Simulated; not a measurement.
## Run report: MoS2, single-point calculation (part 2 of 2)

Continued. System: MoS2 (3 atoms in the cell). Method: DFT r2SCAN+U, scalar-relativistic, plane waves, PAW, Ueff = 4 eV on Mo atom 1 d, spin-polarised; cutoff 500 eV, 7×7×7 k-mesh, Gaussian smearing of 0.05 eV, collinear spins. The structure derives from an entry of the Crystallography Open Database. It belongs to a series of runs on one base structure; here: natural orbitals of the symmetric run, filled by rank.

Geometry of the input (Å; fractional positions):
```
1.5855  0.9154  6.1150
-1.5855  0.9154  6.1150
0.0000  -1.8308  6.1150
Mo 0.0000  0.0000  0.0000
S  0.7500  0.7500  0.7500
S  0.2500  0.2500  0.2500
```

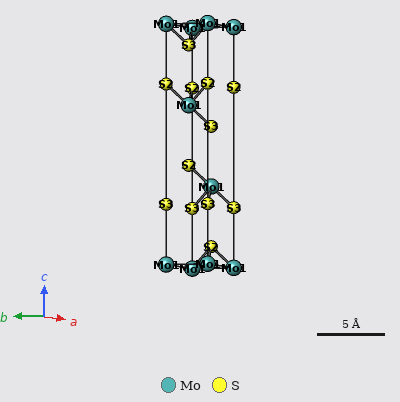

*The input geometry (ball-and-stick view of the cell 3 times as large as that of the calculation, set on its symmetry axes, seen at an oblique angle; atoms are numbered from 1 in the order of the input). An atom can appear more than once, as a periodic image.*

**Output, continued**
```
SCF iter   1: F=—  HF=-6776.203894 eV  |F-HF|=—  |Δ(HF+E_count)|=         —  Δρ=7.75e-2 (↑7.75e-2 ↓4.66e-2)  dr2=1.10e1  dr2_τ=1.60e-1  dr2_m=5.33e-1  M=1.943 μB ∫|m|=1.976 μB  β_m=0.30  ethr=3.10e-3  ⟨swp⟩=6.1  Hψ=20292  notcnv=0
preconditioner: auto → Kerker (q_TF=auto, 2.421 Å⁻¹)  [metal: Δε(μ)=0.025 eV  Ē_g=11.006 eV  σ=0.050 eV  W_gap=0.27  n_scr=16 (ndim 8)  ℏωp=21.6 eV  f_vac=0.002  D(μ)=1.63/eV (n_scr^D=10)]
spin=Collinear: Kerker preconditioning applied to the charge; magnetization (m = ρ↑ − ρ↓) channel mixes plain (no charge-response kernel on spin).
SCF iter   2: F=—  HF=-6774.790385 eV  |F-HF|=—  |Δ(HF+E_count)|=    1.41e0  Δρ=4.90e-2 (↑4.90e-2 ↓3.29e-2)  dr2=4.05e0  dr2_τ=2.67e-2  dr2_m=2.53e-1  M=1.997 μB ∫|m|=2.032 μB  β_m=0.30  ethr=3.10e-3  ⟨swp⟩=3.1  Hψ=8546  notcnv=0  defer=126  κ⁻¹=1.0e0(r=1)
preconditioner: auto → none  [insulator: Δε(μ)=0.088 eV  Ē_g=10.534 eV  σ=0.050 eV  W_gap=0.78  n_scr=16 (ndim 8)  ℏωp=21.6 eV  f_vac=0.004  D(μ)=0.34/eV (n_scr^D=2)  ε∞_Penn≈5.2]
SCF iter   3: F=—  HF=-6774.154727 eV  |F-HF|=—  |Δ(HF+E_count)|=   6.36e-1  Δρ=2.18e-2 (↑1.46e-2 ↓2.18e-2)  dr2=2.17e-1  dr2_τ=6.27e-2  dr2_m=1.13e-1  M=1.746 μB ∫|m|=1.842 μB  β_m=0.30  ethr=3.10e-3  ⟨swp⟩=3.1  Hψ=8064  notcnv=0  defer=129  κ⁻¹=2.4e-3(r=2)
SCF iter   4: F=—  HF=-6774.285679 eV  |F-HF|=—  |Δ(HF+E_count)|=   1.31e-1  Δρ=1.74e-2 (↑1.74e-2 ↓1.32e-2)  dr2=3.44e-1  dr2_τ=7.09e-3  dr2_m=7.04e-2  M=1.847 μB ∫|m|=1.930 μB  β_m=1.00  ethr=8.33e-4  ⟨swp⟩=3.1  Hψ=8083  notcnv=0  defer=124  κ⁻¹=5.7e-4(r=3)
SCF iter   5: F=—  HF=-6774.331214 eV  |F-HF|=—  |Δ(HF+E_count)|=   4.55e-2  Δρ=3.64e-3 (↑2.72e-3 ↓3.64e-3)  dr2=7.69e-3  dr2_τ=4.00e-3  dr2_m=1.46e-3  M=1.811 μB ∫|m|=1.914 μB  β_m=0.30  ethr=8.33e-4  ⟨swp⟩=2.9  Hψ=7207  notcnv=0  defer=110  κ⁻¹=5.4e-4(r=4)
SCF iter   6: F=—  HF=-6774.336286 eV  |F-HF|=—  |Δ(HF+E_count)|=   5.07e-3  Δρ=2.39e-3 (↑2.39e-3 ↓1.66e-3)  dr2=6.14e-3  dr2_τ=2.02e-4  dr2_m=1.18e-3  M=1.810 μB ∫|m|=1.912 μB  β_m=1.20  ethr=2.96e-5  ⟨swp⟩=2.0  Hψ=7468  notcnv=0  defer=110
Mixer restart at iter 6: flushing history
spin-set hold released at iteration 6 (site moments contracting): the magnetisation degrees of freedom join the quasi-Newton model from the next iteration; the mixer history was flushed
SCF iter   7: F=—  HF=-6774.336262 eV  |F-HF|=—  |Δ(HF+E_count)|=   2.38e-5  Δρ=7.15e-4 (↑6.26e-4 ↓7.15e-4)  dr2=2.12e-3  dr2_τ=1.07e-4  dr2_m=1.91e-5  M=1.808 μB ∫|m|=1.908 μB  β_m=1.20  ethr=2.36e-5  ⟨swp⟩=2.1  Hψ=6188  notcnv=0  defer=110  κ⁻¹=1.0e0(r=1)
SCF iter   8: F=—  HF=-6774.335990 eV  |F-HF|=—  |Δ(HF+E_count)|=   2.72e-4  Δρ=4.98e-4 (↑4.98e-4 ↓3.86e-4)  dr2=2.24e-4  dr2_τ=4.30e-6  dr2_m=8.82e-6  M=1.809 μB ∫|m|=1.907 μB  β_m=1.20  ethr=8.16e-6  ⟨swp⟩=2.0  Hψ=4483  notcnv=0  defer=110  κ⁻¹=2.5e-2(r=2)
SCF iter   9: F=—  HF=-6774.336064 eV  |F-HF|=—  |Δ(HF+E_count)|=   7.32e-5  Δρ=2.73e-4 (↑2.73e-4 ↓2.66e-4)  dr2=4.94e-5  dr2_τ=1.94e-6  dr2_m=2.82e-6  M=1.811 μB ∫|m|=1.905 μB  β_m=1.20  ethr=8.62e-7  ⟨swp⟩=2.5  Hψ=6120  notcnv=0  defer=110  κ⁻¹=1.9e-3(r=3)
SCF iter  10: F=—  HF=-6774.336204 eV  |F-HF|=—  |Δ(HF+E_count)|=   1.40e-4  Δρ=1.21e-4 (↑1.21e-4 ↓1.20e-4)  dr2=9.81e-6  dr2_τ=2.75e-7  dr2_m=2.18e-7  M=1.812 μB ∫|m|=1.903 μB  β_m=1.20  ethr=1.90e-7  ⟨swp⟩=2.0  Hψ=6160  notcnv=0  defer=110  κ⁻¹=3.7e-4(r=4)
SCF iter  11: F=—  HF=-6774.336254 eV  |F-HF|=—  |Δ(HF+E_count)|=   5.04e-5  Δρ=2.69e-5 (↑2.69e-5 ↓2.47e-5)  dr2=4.47e-7  dr2_τ=1.24e-8  dr2_m=7.34e-9  M=1.813 μB ∫|m|=1.903 μB  β_m=1.20  ethr=3.77e-8  ⟨swp⟩=2.0  Hψ=6091  notcnv=0  defer=110  κ⁻¹=3.3e-6(r=5)
Mixer restart at iter 11: flushing history
SCF iter  12: F=-6776.171664 eV  HF=-6774.336255 eV  |F-HF|=1.84e0  |Δ(HF+E_count)|=         —  Δρ=2.68e-5 (↑2.68e-5 ↓2.48e-5)  dr2=4.46e-7  dr2_τ=1.22e-8  dr2_m=7.10e-9  M=1.813 μB ∫|m|=1.902 μB  β_m=1.20  ethr=1.72e-9  ⟨swp⟩=1.2  Hψ=3563  notcnv=0  defer=110
SCF iter  13: F=-6776.286067 eV  HF=-6775.312691 eV  |F-HF|=9.73e-1  |Δ(HF+E_count)|=   9.76e-1  Δρ=5.50e-3 (↑5.50e-3 ↓5.27e-3)  dr2=1.45e-1  dr2_τ=1.54e-3  dr2_m=4.27e-4  M=1.764 μB ∫|m|=1.870 μB  β_m=1.20  ethr=1.72e-9  ⟨swp⟩=6.4  Hψ=14432  notcnv=0  defer=110  κ⁻¹=1.0e0(r=1)
SCF iter  14: F=-6776.281214 eV  HF=-6776.119369 eV  |F-HF|=1.62e-1  |Δ(HF+E_count)|=   8.07e-1  Δρ=4.03e-3 (↑3.66e-3 ↓4.03e-3)  dr2=8.80e-2  dr2_τ=5.58e-3  dr2_m=5.90e-4  M=1.773 μB ∫|m|=1.899 μB  β_m=1.20  ethr=1.72e-9  ⟨swp⟩=6.6  Hψ=18736  notcnv=0  defer=110  κ⁻¹=3.0e-1(r=2)
SCF iter  15: F=-6776.422394 eV  HF=-6776.418380 eV  |F-HF|=4.01e-3  |Δ(HF+E_count)|=   2.99e-1  Δρ=3.72e-3 (↑3.72e-3 ↓2.65e-3)  dr2=1.09e-2  dr2_τ=2.00e-4  dr2_m=3.37e-4  M=1.692 μB ∫|m|=1.886 μB  β_m=1.20  ethr=1.72e-9  ⟨swp⟩=6.0  Hψ=15560  notcnv=0  defer=108  κ⁻¹=1.1e-2(r=3)
SCF iter  16: F=-6776.427455 eV  HF=-6776.423498 eV  |F-HF|=3.96e-3  |Δ(HF+E_count)|=   5.12e-3  Δρ=1.88e-3 (↑1.88e-3 ↓1.70e-3)  dr2=2.40e-3  dr2_τ=4.76e-5  dr2_m=1.34e-4  M=1.680 μB ∫|m|=1.915 μB  β_m=1.20  ethr=1.72e-9  ⟨swp⟩=5.3  Hψ=13842  notcnv=0  defer=105  κ⁻¹=1.6e-3(r=4)
SCF iter  17: F=-6776.430669 eV  HF=-6776.428412 eV  |F-HF|=2.26e-3  |Δ(HF+E_count)|=   4.91e-3  Δρ=9.38e-4 (↑9.38e-4 ↓6.82e-4)  dr2=5.13e-4  dr2_τ=1.40e-5  dr2_m=3.02e-5  M=1.702 μB ∫|m|=1.957 μB  β_m=1.20  ethr=1.72e-9  ⟨swp⟩=5.0  Hψ=11969  notcnv=0  defer=105  κ⁻¹=7.4e-4(r=5)
SCF iter  18: F=-6776.432651 eV  HF=-6776.431543 eV  |F-HF|=1.11e-3  |Δ(HF+E_count)|=   3.13e-3  Δρ=4.38e-4 (↑4.38e-4 ↓3.59e-4)  dr2=1.50e-4  dr2_τ=1.96e-6  dr2_m=6.98e-6  M=1.716 μB ∫|m|=1.986 μB  β_m=1.20  ethr=1.72e-9  ⟨swp⟩=4.4  Hψ=10833  notcnv=0  defer=105  κ⁻¹=1.4e-4(r=6)
SCF iter  19: F=-6776.433820 eV  HF=-6776.433586 eV  |F-HF|=2.34e-4  |Δ(HF+E_count)|=   2.04e-3  Δρ=2.65e-4 (↑2.65e-4 ↓2.14e-4)  dr2=3.12e-5  dr2_τ=3.24e-6  dr2_m=1.30e-5  M=1.732 μB ∫|m|=2.011 μB  β_m=1.20  ethr=1.72e-9  ⟨swp⟩=4.2  Hψ=10395  notcnv=0  defer=105  κ⁻¹=3.7e-5(r=7)
SCF iter  20: F=-6776.434156 eV  HF=-6776.434114 eV  |F-HF|=4.16e-5  |Δ(HF+E_count)|=   5.28e-4  Δρ=1.46e-4 (↑1.46e-4 ↓1.24e-4)  dr2=6.92e-6  dr2_τ=8.73e-7  dr2_m=3.17e-6  M=1.742 μB ∫|m|=2.032 μB  β_m=1.20  ethr=1.72e-9  ⟨swp⟩=4.1  Hψ=10124  notcnv=0  defer=105  κ⁻¹=1.7e-5(r=8)
SCF iter  21: F=-6776.434203 eV  HF=-6776.434195 eV  |F-HF|=8.42e-6  |Δ(HF+E_count)|=   8.05e-5  Δρ=7.82e-5 (↑7.82e-5 ↓7.75e-5)  dr2=3.71e-6  dr2_τ=9.29e-8  dr2_m=6.27e-8  M=1.747 μB ∫|m|=2.041 μB  β_m=1.20  ethr=1.72e-9  ⟨swp⟩=3.4  Hψ=9022  notcnv=0  defer=105  κ⁻¹=3.4e-6(r=8)
SCF iter  22: F=-6776.434209 eV  HF=-6776.434208 eV  |F-HF|=4.36e-7  |Δ(HF+E_count)|=   1.33e-5  Δρ=3.08e-5 (↑3.08e-5 ↓2.67e-5)  dr2=7.16e-7  dr2_τ=2.30e-8  dr2_m=7.81e-8  M=1.748 μB ∫|m|=2.045 μB  β_m=1.20  ethr=1.72e-9  ⟨swp⟩=3.0  Hψ=7847  notcnv=0  defer=105  κ⁻¹=2.5e-6(r=8)
SCF iter  23: F=-6776.434209 eV  HF=-6776.434209 eV  |F-HF|=1.17e-7  |Δ(HF+E_count)|=   8.24e-7  Δρ=1.46e-5 (↑1.41e-5 ↓1.46e-5)  dr2=2.52e-7  dr2_τ=4.32e-9  dr2_m=3.93e-9  M=1.748 μB ∫|m|=2.044 μB  β_m=1.20  ethr=1.72e-9  ⟨swp⟩=2.0  Hψ=5481  notcnv=0  defer=105  κ⁻¹=2.8e-5(r=8)
iter 24 did not close the SCF: its close was put off for a magnetic moment that had not settled (scf_convergence_deferred on its scf_iter line)
SCF iter  24: F=-6776.434209 eV  HF=-6776.434209 eV  |F-HF|=2.62e-8  |Δ(HF+E_count)|=   2.34e-7  Δρ=9.19e-6 (↑8.87e-6 ↓9.19e-6)  dr2=5.60e-8  dr2_τ=1.18e-9  dr2_m=3.96e-9  M=1.748 μB ∫|m|=2.044 μB  β_m=1.20  ethr=3.85e-10  ⟨swp⟩=10.3  Hψ=25353  notcnv=0  κ⁻¹=2.4e-5(r=8)
SCF iter  25: F=-6776.434209 eV  HF=-6776.434209 eV  |F-HF|=3.24e-8  |Δ(HF+E_count)|=   1.10e-7  Δρ=4.37e-6 (↑4.37e-6 ↓4.14e-6)  dr2=9.04e-9  dr2_τ=2.50e-10  dr2_m=1.25e-9  M=1.749 μB ∫|m|=2.044 μB  ethr=2.16e-10  ⟨swp⟩=6.9  Hψ=22827  notcnv=0
SCF 1 converged in 25 iterations: F = -6776.434209 eV  dr2 = 9.04e-9
  greatest PAW one-centre occupation: 0.997 electrons in one spin orbital (limit 2), on the Mo atom at site 0 (counted from 0), in its partial waves of l = 0
this state was not tested for a lower state beside it, because the mixer in use, unlike msr1, does not test its closes by its own steps (another_mixer; see scf.mixing.algorithm and scf.lower_state_search)
SCF converged after 25 iterations
Magnetization: 1.7485 μB (13.8743 up, 12.1257 down)
Absolute magnetization: 2.0444 μB (∫|ρ↑−ρ↓|, with the PAW one-centre terms)
Spin contamination: 0.1550 ħ² per cell (⟨S²⟩ above its minimum at these occupations)
Per-site moments (μB) at R_I (Å): [(1.33357751084702, 0.9838642517170558), (-0.040419678775432094, 0.9838642517170562), (-0.04041967877543211, 0.9838642517170558)]
Free energy (F): -6776.434209 eV
Harris-Foulkes:  -6776.434209 eV  (|F-HF|=3.24e-8)
Internal energy: -6776.432797 eV  (E = F + TS)
E sigma→0 (E₀):  -6776.433503 eV
Entropy (-TS):   -0.001412 eV (-0.471 meV/atom)
Fermi energy:    10.913668 eV
--- Per-component energies (eV) ---
  E_band       = -174.274683
  E_kinetic    = 661.718737
  E_local      = -1979.457651  (includes V_loc(G=0)·N_el)
  E_nonlocal   = 200.909645
  E_hartree    = 761.649413
  E_xc         = -364.549286
  E_vxc        = -448.347764  (∫ρ·V_xc dr)
  E_hubbard    = 3.790768  (on-site DFT+U / exact-exchange correction)
  E_vhub       = -2.361312  (the Hubbard potential's part of the band-sum identity)
  E_paw        = -4437.113635  (= ΣΔE_a)
  E_vpaw       = -155.733360  (= ΣTr[D̂ρ^β])
  E_aug_tail   = 0.000008  (compensation charges beyond the density's cutoff)
  E_vtau       = 25.698265  (kinetic-family band-sum trace: ∫τ·v_τ [+ j·A + Jᵃ·Aᵃ] dr)
  E_ewald      = -1622.940059
  E_core_change = -0.440737  (= ΣΔE_core)
  E_smearing   = -0.001412  (= −TS)
  E_closure    = 0.000000  (closes the sum)
  Σ components = -6776.434209   (vs F -6776.434209, Δ=0.00e0)
--- Specified on-site occupations, and those of the state reported ---
  electrons in the specified blocks: 2.1000 specified, 4.9713 found
  site 0 (l=d) ↑: largest change of an orbital's occupation 0.5068; electrons 2.0000 specified, 3.4038 found; spectral distance 0.8592
  site 0 (l=d) ↓: largest change of an orbital's occupation 0.4260; electrons 0.1000 specified, 1.5675 found; spectral distance 0.7002
--- Forces (eV/Å), atoms counted from 1 ---
  atom   1  Mo     0.00000000     0.00000000     0.00000000
  atom   2  S      0.00000000    -0.00000398     1.23431360
  atom   3  S      0.00000000     0.00000398    -1.23431360
  max |Σ_I F_I| component: 8.47e-22 eV/Å
--- Stress (GPa, compression-positive) ---
       22.848223       0.000000       0.000000
        0.000000      22.848588      -0.000052
        0.000000      -0.000097      12.045795
  P = ⅓ Tr σ = 19.2475 GPa (192.475 kbar)
--- Band table (eV; the first three rows and the last of 200) ---
  k-point 0 ↑: bands = ["-53.2495", "-26.7648", "-26.5818", "-26.5818", "-4.7189", "-2.9784", "3.6341", "5.8208", "5.8208", "7.9043", "7.9043", "9.2653", "9.3657", "10.9196", "10.9196", "14.5738", "14.5738", "17.5846"]
  k-point 1 ↑: bands = ["-53.2416", "-26.7493", "-26.6613", "-26.6003", "-4.3729", "-2.9400", "4.0491", "5.2675", "6.2282", "7.1338", "7.4166", "9.0615", "9.6511", "10.6805", "11.1451", "13.8625", "14.3751", "18.7887"]
  k-point 2 ↑: bands = ["-53.2257", "-26.8361", "-26.7134", "-26.6409", "-3.5414", "-2.7645", "4.0166", "5.2352", "5.9470", "6.5296", "7.4557", "8.2960", "8.7035", "10.9822", "11.2355", "14.3001", "14.3173", "18.3577"]
  k-point 99 ↓: bands = ["-51.8421", "-25.6017", "-24.8404", "-24.7769", "-4.1379", "-3.3536", "5.7345", "6.0332", "7.3047", "8.3565", "8.8693", "9.9592", "11.9354", "13.1294", "13.1360", "14.3988", "15.0907", "18.9496"]
Occupation matrices written to [file]
--- Löwdin populations: 3 sites ---
  site symbol       q [e]    m [muB]
     0     Mo     13.4632     1.8507
     1      S      6.1736    -0.0569
     2      S      6.1736    -0.0569
  spilling = 0.007290 (of n_electrons = 26.000000)
--- Occupation matrices: 1 shell (run DFT+U table (all-electron-ortho-atomic); ε = 1.03e-2) ---
  Mo0 d_4D: site group D3d (-3m)
  Mo0 d_4D up     Tr n = 3.4038  λ = 0.490 0.527 0.527 0.930 0.930  [z2 1.00 A1g(1.00) | 2× xz 0.36 Eg(1.00) | 2× xy 0.36 Eg(1.00)]
  Mo0 d_4D dn     Tr n = 1.5675  λ = 0.212 0.212 0.251 0.446 0.446  [2× x2-y2 0.38 Eg(1.00) | z2 1.00 A1g(1.00) | 2× yz 0.38 Eg(1.00)]
  specified occupation → Mo0 d_4D up: matrix, ‖Δ‖_F = 0.8592, Tr Δ = -1.4038, displaced = 0.7821, d_λ = 0.8592; orbital distance = 0.0009
  specified occupation → Mo0 d_4D dn: matrix, ‖Δ‖_F = 0.7002, Tr Δ = -1.4675, displaced = 0.7337, d_λ = 0.7002; orbital distance = 0.0000
  Tr n, λ and their labels are of the run-group-symmetrised matrices; stabiliser: 12 of 24 elements of G0×{1,Θ} (closed), max defect 1.5e-5 at τ = 2.2e-3
```

**Summary**

| quantity | value |
| --- | --- |
| outcome | converged |
| space group (tolerance 0.01 Å) | R-3m (166) |
| electrons treated | 26 |
| free energy | −6776.4342 eV |
| Fermi energy | 10.914 eV |
| gap on the k-point mesh | none (metallic) |
| net moment of the cell | 1.75 μB |
| integrated absolute moment | 2.04 μB |
| pressure | 19.25 GPa |
| largest force (length of the vector) | 1.234 eV/Å |
| hardware | 4 threads of Arm Neoverse V1, 24 GiB of memory available, shared host |
| wall time | 26 s (CPU time 98 s) |
| peak memory | 0.7 GiB |

**Notes**

The program warns: no lower state was ruled out; the occupation matrices lower the symmetry. The cell is under a pressure of 19.2 GPa at this level, so it is not at its volume of zero pressure.
